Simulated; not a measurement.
Single-point calculation, with input and output: EuCuSF (part 2 of 2)

Continued. System: EuCuSF (P4/nmm, 16 atoms in the cell). Method: DFT PBEsol+U, scalar-relativistic, plane waves, PAW, Ueff = 5 eV on Eu f; Ueff = 7 eV on Cu d, spin-polarised; cutoff 420 eV, 3×3×2 k-mesh, Gaussian smearing of 0.02 eV, collinear spins. The structure derives from an entry of the Crystallography Open Database. It belongs to a series of runs on one base structure; here: the perfect crystal in a cell of 16 atoms.

Geometry of the input (Å; fractional positions):
```
-3.8884  3.8884  0.0000
-3.8884  -3.8884  0.0000
0.0000  0.0000  8.6283
Eu 0.2500  0.2500  0.3268
Eu 0.7500  0.7500  0.3268
Eu 0.7500  0.2500  0.6732
Eu 0.2500  0.7500  0.6732
Cu 0.5000  1.0000  0.0000
Cu 0.0000  0.5000  0.0000
Cu 0.5000  0.5000  0.0000
Cu 0.0000  0.0000  0.0000
S  0.2500  0.2500  0.8337
S  0.7500  0.7500  0.8337
S  0.2500  0.7500  0.1663
S  0.7500  0.2500  0.1663
F  0.5000  1.0000  0.5000
F  0.0000  0.5000  0.5000
F  0.0000  0.0000  0.5000
F  0.5000  0.5000  0.5000
```

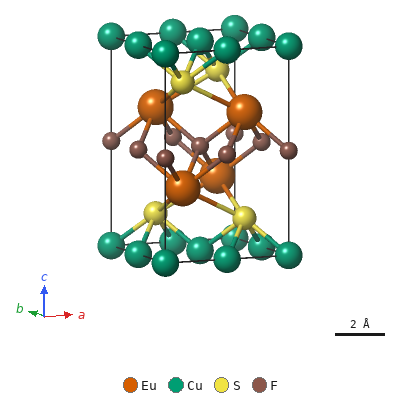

Figure 1. The structure (ball-and-stick view of the cell of the calculation, seen slightly off an axis). An atom can appear more than once, as a periodic image.

## Output, continued
```
  k-point 1 ↑: bands = ["-99.0543", "-99.0543", "-99.0536", "-99.0518", "-56.6404", "-56.6392", "-56.6348", "-56.6326", "-56.6318", "-56.6307", "-56.6296", "-56.6285", "-56.6220", "-56.6199", "-56.6148", "-56.6138", "-28.1363", "-28.1162", "-28.1133", "-28.1070", "-12.7932", "-12.6874", "-12.5198", "-12.2781", "-7.2339", "-7.1680", "-7.1577", "-7.1312", "-7.0735", "-7.0605", "-7.0147", "-7.0103", "-6.9622", "-6.8392", "-6.7088", "-6.6435", "-1.7794", "-1.4388", "-1.3662", "-1.3024", "4.8151", "5.0768", "5.1405", "5.1822", "5.2829", "5.3096", "5.4656", "5.4976", "5.5100", "5.6156", "5.7825", "5.7888", "5.8732", "5.9009", "6.0294", "6.1167", "6.1842", "6.1894", "6.2561", "6.3542", "6.3599", "6.5321", "6.5620", "6.5886", "6.6388", "6.7474", "6.7945", "6.8516", "6.9879", "7.1067", "7.2185", "7.2308", "7.3143", "7.5575", "7.6689", "8.1608", "8.5956", "8.6943", "8.7329", "9.1297", "9.5111", "9.7962", "9.7994", "10.0110", "10.8375", "10.8401", "10.8447", "10.8785", "10.8814", "10.8861", "10.8926", "10.8968", "10.9146", "10.9348", "10.9374", "10.9385", "10.9535", "10.9553", "10.9566", "10.9587", "10.9848", "10.9933", "11.0129", "11.0259", "11.0292", "11.0909", "11.0915", "11.0999", "11.1121", "11.1368", "11.1441", "11.1880", "14.1416", "14.2491", "14.3256", "14.4556", "14.6730", "15.3784", "15.5248", "15.5406", "15.8073", "15.9490", "16.0886", "16.3160", "16.4617", "16.6546", "16.7458", "16.8102", "17.0147", "17.0951", "17.3831", "17.4363", "17.5899", "17.8214", "17.8537", "18.1763"]
  k-point 2 ↑: bands = ["-99.0536", "-99.0531", "-99.0531", "-99.0519", "-56.6343", "-56.6343", "-56.6332", "-56.6331", "-56.6313", "-56.6302", "-56.6302", "-56.6291", "-56.6216", "-56.6215", "-56.6205", "-56.6205", "-28.1285", "-28.1153", "-28.1138", "-28.1138", "-12.7295", "-12.5934", "-12.5934", "-12.3897", "-7.1720", "-7.1579", "-7.1579", "-7.0853", "-7.0783", "-7.0783", "-7.0447", "-6.9849", "-6.9336", "-6.8053", "-6.8053", "-6.7320", "-1.6190", "-1.3746", "-1.3746", "-1.3393", "5.1599", "5.1599", "5.2244", "5.3892", "5.4890", "5.4890", "5.4985", "5.5587", "5.6508", "5.6782", "5.6898", "5.7979", "5.7979", "5.9653", "6.1328", "6.1328", "6.1542", "6.2351", "6.3103", "6.3158", "6.3168", "6.3168", "6.3676", "6.3676", "6.5267", "6.5428", "6.5428", "6.8845", "6.8845", "6.9085", "7.0162", "7.0336", "7.1523", "7.1905", "7.1905", "7.4801", "9.0905", "9.0905", "9.4575", "9.4755", "9.6898", "9.6898", "9.8200", "10.0810", "10.8288", "10.8537", "10.8537", "10.8730", "10.8885", "10.8885", "10.9187", "10.9271", "10.9271", "10.9344", "10.9367", "10.9489", "10.9804", "10.9804", "10.9806", "11.0092", "11.0092", "11.0105", "11.0292", "11.0339", "11.0763", "11.0763", "11.0973", "11.1071", "11.1441", "11.1441", "11.1667", "11.2065", "13.9789", "13.9958", "14.1683", "14.1683", "14.4788", "15.3573", "15.3573", "15.5151", "15.6039", "15.9142", "15.9142", "15.9254", "16.1309", "16.5977", "16.6477", "16.6477", "16.8667", "17.1825", "17.4962", "17.4962", "17.5927", "17.6703", "18.2267", "18.2267"]
  k-point 2 ↓: bands = ["-99.0565", "-99.0560", "-99.0560", "-99.0548", "-56.6382", "-56.6382", "-56.6371", "-56.6370", "-56.6327", "-56.6316", "-56.6316", "-56.6305", "-56.6254", "-56.6253", "-56.6243", "-56.6243", "-25.0323", "-25.0098", "-25.0090", "-25.0090", "-12.6681", "-12.5481", "-12.5481", "-12.3647", "-4.9926", "-4.9794", "-4.9794", "-4.9551", "-4.8216", "-4.8216", "-4.7737", "-4.6860", "-4.6102", "-4.5570", "-4.5570", "-4.5079", "-1.5142", "-1.2971", "-1.2971", "-1.2510", "5.2482", "5.2482", "5.3450", "5.5055", "5.6188", "5.6188", "5.6318", "5.6608", "5.6973", "5.7145", "5.7564", "5.8911", "5.8911", "6.0250", "6.1723", "6.1723", "6.1886", "6.2426", "6.3646", "6.3646", "6.3764", "6.4097", "6.4287", "6.4287", "6.5899", "6.5899", "6.6212", "6.8963", "6.8963", "6.9224", "7.0182", "7.0273", "7.1872", "7.2284", "7.2284", "7.5344", "9.2615", "9.2615", "9.6330", "9.6696", "9.8308", "9.8308", "10.0534", "10.3576", "14.2544", "14.3379", "14.4868", "14.4868", "14.6816", "15.7209", "15.7209", "15.9757", "16.1052", "16.3937", "16.3937", "16.5039", "16.7021", "17.2003", "17.2003", "17.2767", "17.5638", "17.6840", "18.0025", "18.3162", "18.3162", "18.4197", "18.7423", "18.7423", "18.8664", "19.0686", "19.0686", "19.8225", "20.0607", "20.1156", "20.1927", "20.1927", "20.3573", "20.3573", "20.3771", "20.4512", "20.5118", "20.5336", "20.5336", "20.5585", "20.5672", "20.5771", "20.5835", "20.5835", "20.5905", "20.6155", "20.6155", "20.6776", "20.6776", "20.6824", "20.6840", "20.6881"]
Occupation matrices written to [file]
--- Löwdin populations: 16 sites ---
  site symbol       q [e]    m [muB]
     0     Eu     16.5759     7.0320
     1     Eu     16.5759     7.0320
     2     Eu     16.5759     7.0320
     3     Eu     16.5759     7.0320
     4     Cu     18.4400    -0.0008
     5     Cu     18.4400    -0.0008
     6     Cu     18.4400    -0.0008
     7     Cu     18.4400    -0.0008
     8      S      6.4587    -0.0279
     9      S      6.4587    -0.0279
    10      S      6.4587    -0.0279
    11      S      6.4587    -0.0279
    12      F      7.3495    -0.0111
    13      F      7.3495    -0.0111
    14      F      7.3495    -0.0111
    15      F      7.3495    -0.0111
  spilling = 0.003588 (of n_electrons = 196.000000)
--- Occupation matrices: 4 shells (run DFT+U table (all-electron-ortho-atomic); ε = 1.12e-3) ---
  Eu0 f_4F: site group C4v (4mm)
  Eu0 f_4F up     Tr n = 6.9699  λ = 0.990 0.996 0.996 0.996 0.997 0.997 0.998  [z(x2-y2) 1.00 B1(1.00) | 3× z3 0.33 E(0.67) | 3× xyz 0.33 E(0.67)]
  Eu0 f_4F dn     Tr n = 0.0222  λ = 0.002 0.002 0.003 0.003 0.003 0.004 0.005  [6× z3 0.17 E(0.67) | z(x2-y2) 1.00 B1(1.00)]
  Eu1 f_4F: site group C4v (4mm)
  Eu1 f_4F up     Tr n = 6.9699  λ = 0.990 0.996 0.996 0.996 0.997 0.997 0.998  [z(x2-y2) 1.00 B1(1.00) | 3× z3 0.33 E(0.67) | 3× xyz 0.33 E(0.67)]
  Eu1 f_4F dn     Tr n = 0.0222  λ = 0.002 0.002 0.003 0.003 0.003 0.004 0.005  [6× z3 0.17 E(0.67) | z(x2-y2) 1.00 B1(1.00)]
  Eu2 f_4F: site group C4v (4mm)
  Eu2 f_4F up     Tr n = 6.9699  λ = 0.990 0.996 0.996 0.996 0.997 0.997 0.998  [z(x2-y2) 1.00 B1(1.00) | 3× z3 0.33 E(0.67) | 3× xyz 0.33 E(0.67)]
  Eu2 f_4F dn     Tr n = 0.0222  λ = 0.002 0.002 0.003 0.003 0.003 0.004 0.005  [6× z3 0.17 E(0.67) | z(x2-y2) 1.00 B1(1.00)]
  Eu3 f_4F: site group C4v (4mm)
  Eu3 f_4F up     Tr n = 6.9699  λ = 0.990 0.996 0.996 0.996 0.997 0.997 0.998  [z(x2-y2) 1.00 B1(1.00) | 3× z3 0.33 E(0.67) | 3× xyz 0.33 E(0.67)]
  Eu3 f_4F dn     Tr n = 0.0222  λ = 0.002 0.002 0.003 0.003 0.003 0.004 0.005  [6× z3 0.17 E(0.67) | z(x2-y2) 1.00 B1(1.00)]
  Tr n, λ and their labels are of the run-group-symmetrised matrices; stabiliser: 32 of 64 elements of G0×{1,Θ} (closed), max defect 2.9e-15 at τ = 2.4e-4
```

## File populations.tsv
```
# site	symbol	l	j	q_up	q_dn
# orbitals = lowdin
# n_electrons = 196.000000
# spilling = 0.003588
# projection_atom_Eu: [Kr 4d10] 4f7 5s2 5p6 5d0 6s2
# projection_atom_Cu: [Ne] 3s2 3p6 3d10 4s1
# projection_atom_S: [Ne] 3s2 3p4
# projection_atom_F: [He] 2s2 2p5
0	Eu	0_5S	-	0.970649	0.972912
0	Eu	0_6S	-	0.173005	0.159135
0	Eu	1_5P	-	2.986490	2.979839
0	Eu	2_5D	-	0.701184	0.629744
0	Eu	3_4F	-	6.972640	0.030288
1	Eu	0_5S	-	0.970649	0.972912
1	Eu	0_6S	-	0.173005	0.159135
1	Eu	1_5P	-	2.986490	2.979839
1	Eu	2_5D	-	0.701184	0.629744
1	Eu	3_4F	-	6.972640	0.030288
2	Eu	0_5S	-	0.970649	0.972912
2	Eu	0_6S	-	0.173005	0.159135
2	Eu	1_5P	-	2.986490	2.979839
2	Eu	2_5D	-	0.701184	0.629744
2	Eu	3_4F	-	6.972640	0.030288
3	Eu	0_5S	-	0.970649	0.972912
3	Eu	0_6S	-	0.173005	0.159135
3	Eu	1_5P	-	2.986490	2.979839
3	Eu	2_5D	-	0.701184	0.629744
3	Eu	3_4F	-	6.972640	0.030288
4	Cu	0_3S	-	0.997312	0.997281
4	Cu	0_4S	-	0.281990	0.280794
4	Cu	1_3P	-	2.999119	2.999097
4	Cu	2_3D	-	4.941166	4.943234
5	Cu	0_3S	-	0.997312	0.997281
5	Cu	0_4S	-	0.281990	0.280794
5	Cu	1_3P	-	2.999119	2.999097
5	Cu	2_3D	-	4.941166	4.943234
6	Cu	0_3S	-	0.997312	0.997281
6	Cu	0_4S	-	0.281990	0.280794
6	Cu	1_3P	-	2.999119	2.999097
6	Cu	2_3D	-	4.941166	4.943234
7	Cu	0_3S	-	0.997312	0.997281
7	Cu	0_4S	-	0.281990	0.280794
7	Cu	1_3P	-	2.999119	2.999097
7	Cu	2_3D	-	4.941166	4.943234
8	S	0_3S	-	0.826467	0.827879
8	S	1_3P	-	2.388960	2.415440
9	S	0_3S	-	0.826467	0.827879
9	S	1_3P	-	2.388960	2.415440
10	S	0_3S	-	0.826467	0.827879
10	S	1_3P	-	2.388960	2.415440
11	S	0_3S	-	0.826467	0.827879
11	S	1_3P	-	2.388960	2.415440
12	F	0_2S	-	0.906115	0.905826
12	F	1_2P	-	2.763117	2.774491
13	F	0_2S	-	0.906115	0.905826
13	F	1_2P	-	2.763117	2.774491
14	F	0_2S	-	0.906115	0.905826
14	F	1_2P	-	2.763117	2.774491
15	F	0_2S	-	0.906115	0.905826
15	F	1_2P	-	2.763117	2.774491
```

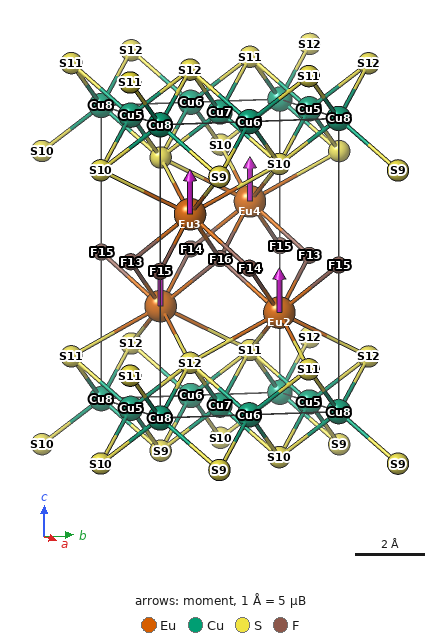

Figure 2. Magnetic moments of the sites as pink arrows (ball-and-stick view of the cell of the calculation, seen slightly off an axis; bonded neighbours outside the cell are drawn too; atoms are numbered from 1 in the order of the input); small moments hardly show. The run is collinear, so the axis drawn is arbitrary. Site moments: all 4 Eu atoms (6.71 μB). They are counted near the atoms and needn't add up to the moment of the cell.

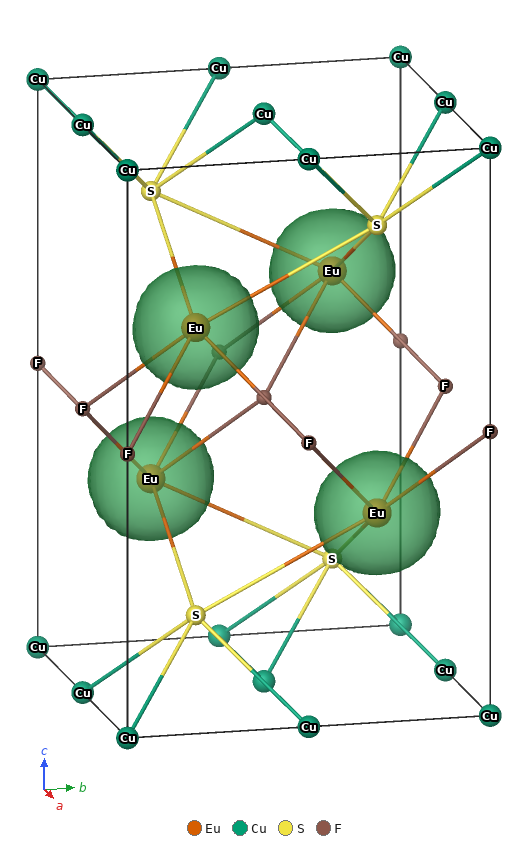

Figure 3. Isosurface of the magnetisation density (up minus down) at +0.2 e/Å³ (green), seen slightly off an axis. Sticks mark near contacts. The outline is the calculation cell. The cell of the calculation (16 atoms) carries 28.0 μB net. The plotted fields are those of the smooth pseudo-waves, so they aren't physical inside the PAW spheres.

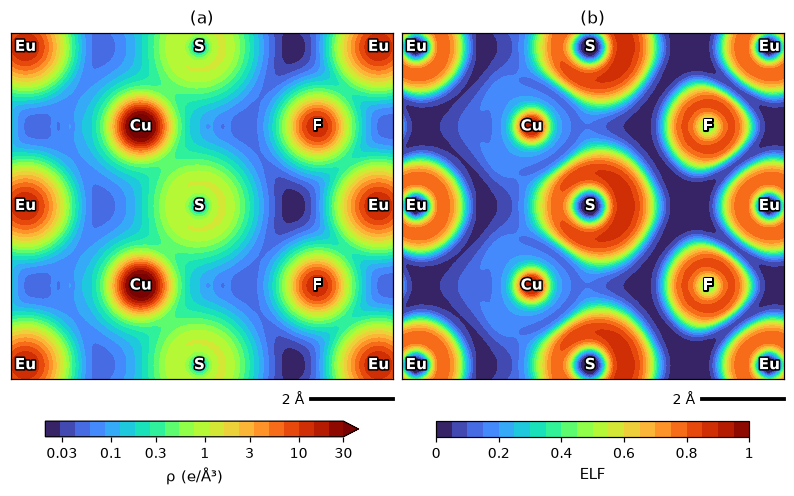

Figure 4. (a) valence pseudo-density; (b) ELF on the (110) plane of the calculation cell. Cu–S (2.42 Å): ρ is about 0.41 e/Å³ halfway; the ELF is about 0.35 at the midpoint. Eu–F (2.45 Å): the density is about 0.31 e/Å³ at the midpoint; the ELF is about 0.10 at the midpoint, which marks ionic bonding with no shared pair. Away from the nuclei the density in this plane falls to 0.02 e/Å³ at its lowest. The strong features right at Eu and Cu lie inside the PAW spheres (semicore, d or f shells) and say nothing about bonding.

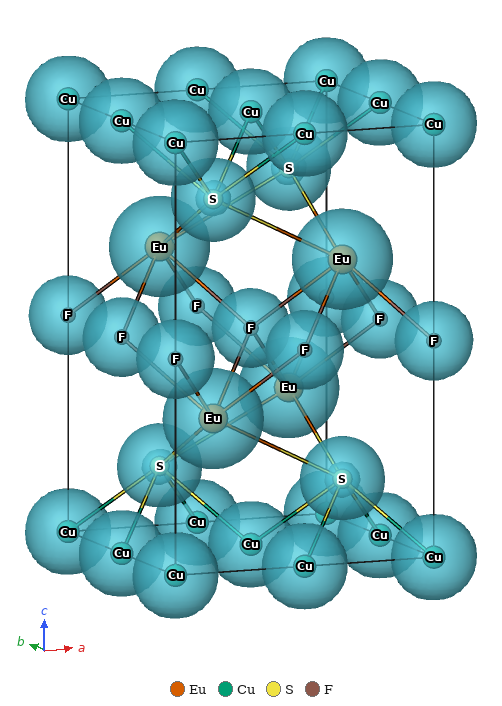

Figure 5. Isosurface of the valence charge density (pseudo) at 0.8 e/Å³ (cyan), seen slightly off an axis. Sticks mark near contacts. The outline is the calculation cell. At this value the density breaks into separate islands; it holds about 75 % of the electrons treated as valence (semicore included). It is pinched off along the Cu–S (2.42 Å), Eu–F (2.45 Å) and Eu–S (3.08 Å) contacts. On the grid the lowest density along these lines, outside the cores, is 0.4 e/Å³ (Cu–S, 2.42 Å), 0.28 e/Å³ (Eu–F, 2.45 Å) and 0.15 e/Å³ (Eu–S, 3.08 Å).

The PBEsol+U single point behind this (16 atoms in its input) took 3.5 s (wall time) on 8 threads of Intel Xeon 6975P-C (Granite Rapids), with a peak memory of 1.3 GiB. The command was `dft run input.yaml --threads 8 --pin off --max-ram 14336MiB --backend cpu --events-out ev --progress --plain --runs-dir out`. The host was shared with other jobs. The program was a development build.
